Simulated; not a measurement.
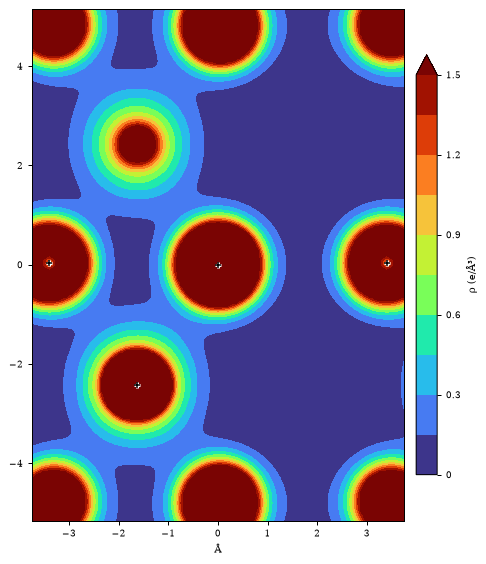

The valence pseudo-density on a plane through atoms (crosses mark nuclei in the plane).

All numbers below come from DFT PBEsol, scalar-relativistic, plane waves, PAW.

Candidates:
A. SrEu4Se5 (amorphous cell), a = 6.80 Å, b = 6.80 Å, c = 6.80 Å, α = 90.00°, β = 90.00°, γ = 90.00°. Not relaxed (largest force component 0.7 eV/Å); no Hubbard U on the f states and no spin–orbit coupling; spin-polarised.
B. LaFeAsO, a = 3.97 Å, b = 3.97 Å, c = 8.48 Å, α = 90.00°, β = 90.00°, γ = 90.00°. Space group P4/nmm; a generated structure, not necessarily the stable one; computed without spin polarisation.

Question: Which candidate gave the map?

Answer: Candidate A: SrEu4Se5 on the (011̄) plane of the calculation cell, which holds Eu, Se and Sr. Sr–Se (3.02 Å): ρ is about 0.19 e/Å³ halfway. Eu–Se (2.92 Å): ρ is about 0.25 e/Å³ halfway.

Wall times: PBEsol single point (10 atoms), 20 s on 8 threads of Arm Neoverse V2; PBEsol cell relaxation (8 atoms), 22 s on 8 threads of Arm Neoverse V1. This isn't a like-for-like benchmark. The hosts were shared with other jobs. The program was a development build.
